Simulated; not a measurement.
Input

```
crystal:
  lattice:
    - [0.0, -10.9455797038, 0.0]
    - [-9.4791500826, 5.4727898519, 0.0]
    - [0.0, 0.0, -16.939467192]
  atoms:
    - { symbol: W, position: [0.6663281423, 0.666021688, -0.0009066548] }
    - { symbol: W, position: [0.4997095726, 0.8327202244, -0.0008771001] }
    - { symbol: W, position: [0.6663765926, 0.1660711266, -0.000880014] }
    - { symbol: W, position: [0.4996912803, 0.3327105448, -0.0009037738] }
    - { symbol: W, position: [0.3330182083, 0.4993880268, -0.0009028231] }
    - { symbol: W, position: [0.1663778129, 0.6660723128, -0.0009113119] }
    - { symbol: W, position: [-0.0003030509, 0.8327193516, -0.000906417] }
    - { symbol: W, position: [0.3330703583, -0.0006012316, -0.0009073212] }
    - { symbol: W, position: [0.1663676171, 0.1660720179, -0.0009059793] }
    - { symbol: W, position: [-0.0003077918, 0.3327600586, -0.0009023051] }
    - { symbol: W, position: [0.8330143649, 0.4993878708, -0.0009158524] }
    - { symbol: W, position: [0.8330182683, 0.999397921, -0.0008797637] }
    - { symbol: S, position: [0.6663531153, 0.4993741517, 0.0921470708] }
    - { symbol: S, position: [0.4996874427, 0.6660247245, 0.0921616333] }
    - { symbol: S, position: [0.6641780929, -0.0017224723, 0.0897549277], spin: 0.077 }
    - { symbol: S, position: [0.4996979437, 0.1660644055, 0.0921626009] }
    - { symbol: S, position: [0.3330223531, 0.333207852, 0.0909229374], spin: 0.077 }
    - { symbol: S, position: [0.1663646363, 0.4994085584, 0.092149548] }
    - { symbol: S, position: [-0.0020217126, 0.6656022953, 0.0924180812], spin: 0.077 }
    - { symbol: S, position: [0.333029279, 0.8327295011, 0.092156065] }
    - { symbol: S, position: [0.1667333301, 0.998350067, 0.0924071005], spin: 0.077 }
    - { symbol: S, position: [0.9991174311, 0.1669795812, 0.0915657279], spin: 0.077 }
    - { symbol: S, position: [0.8330449174, 0.3327636125, 0.0921603286] }
    - { symbol: S, position: [0.8313949359, 0.8311976151, 0.091180947], spin: 0.077 }
    - { symbol: S, position: [0.6663339653, 0.4993745566, 0.9060317913] }
    - { symbol: S, position: [0.4996813762, 0.6660625106, 0.9060471868] }
    - { symbol: S, position: [0.6656045389, -0.0040515203, 0.9036146633], spin: 0.077 }
    - { symbol: S, position: [0.499732777, 0.1660632802, 0.906043194] }
    - { symbol: S, position: [0.3354325884, 0.3365918214, 0.9068880543], spin: 0.077 }
    - { symbol: S, position: [0.1663571912, 0.4993902618, 0.9060364989] }
    - { symbol: S, position: [0.0005150685, 0.6655980061, 0.9065479187], spin: 0.077 }
    - { symbol: S, position: [0.3330775301, 0.8327379977, 0.9060458827] }
    - { symbol: S, position: [0.1632011234, 0.9978604018, 0.9057920333], spin: 0.077 }
    - { symbol: S, position: [1.0015862589, 0.1676269357, 0.9063667426], spin: 0.077 }
    - { symbol: S, position: [0.8330100891, 0.3327081004, 0.9060398795] }
    - { symbol: S, position: [0.8358717762, 0.8315638983, 0.9070587057], spin: 0.077 }
    - { symbol: C, position: [0.0121360122, -0.0038283811, 0.497049285], spin: 0.077 }
  host:
    lattice:
      - [3.1597166942, 0.0, 0.0]
      - [-1.5798583471, 2.7363949259, 0.0]
      - [0.0, 0.0, 16.939467192]
    atoms:
      - { symbol: W, position: [0.3333333333, 0.6666666667, 0.0] }
      - { symbol: S, position: [0.6666666667, 0.3333333333, 0.9069626205] }
      - { symbol: S, position: [0.6666666667, 0.3333333333, 0.0930373795] }
total_charge: 3
basis:
  ecutwfc: 420
  xc_grid: 2
kpoints:
  mp_grid: { grid: [2, 2, 2], shift: [0.0, 0.0, 0.0] }
hamiltonian:
  xc: pbe
  dispersion: d3bj
scf:
  occupations: { method: gaussian, width: 0.01 }
output:
  forces: true
  stress: false
  eigenvalues: true
  populations: true
  charged_corrections:
    defect_position: [0.0, 0.0, 0.5]
    epsilon: [[5.6101, 0.0, 0.0], [0.0, 5.6101, 0.0], [0.0, 0.0, 1.4325]]
  write_density: true
  write_potential: true
  elf: true
  volumetric_format: npy
magnetization:
  spin_polarized: true
relax:
  adjacent_minimum: "off"
  f_tol: 0.025
  max_steps: 45
```

Run with:

```sh
dft run input.yaml --threads 4 --pin off --max-ram 10240MiB --backend cpu --events-out ev --progress --plain --runs-dir out
```

The fields are those of the run's last geometry, not of the input's.

Spin-polarised.

Method: DFT PBE+D3(BJ), scalar-relativistic, plane waves, PAW.

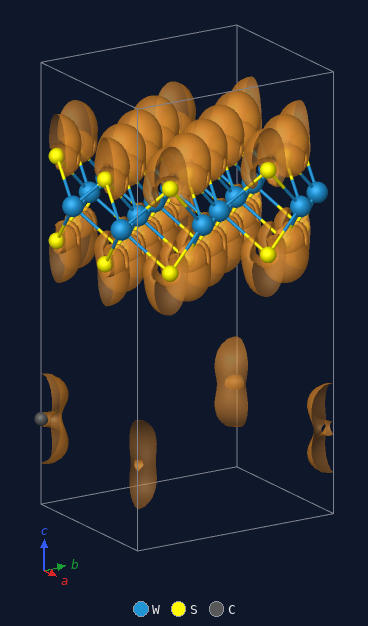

W₁₂CS₂₄ (cell charge +3, with a compensating background) (cell with a defect). Isosurface of the ELF at 0.8 (orange), seen slightly off an axis. Only the valence region is drawn (cores and ρ < 0.01 e/Å³ removed). Sticks mark near contacts.

Core electrons are frozen (PAW), and the valence fields are smoothed inside the atomic spheres.

### Where are the electrons localised?

At this value the surface marks out one region wrapped around C (its valence shell) and 24 regions wrapped around S (the valence shell of each), counted in one cell of 37 atoms. Counts are for one cell; the picture repeats the cell along the surface. Profiles from the grid: W–S (2.41 Å): the ELF peaks at about 0.85 in the valence shell of S, 0.8 Å from its nucleus, and is about 0.50 at the midpoint.

Time and hardware: the PBE+D3(BJ) relaxation behind this (37 atoms in its input) took 7.8 min on 4 threads of virtual AMD Turin (Zen 5), with a peak memory of 8.3 GiB. The machine was shared, and the program was a development build.
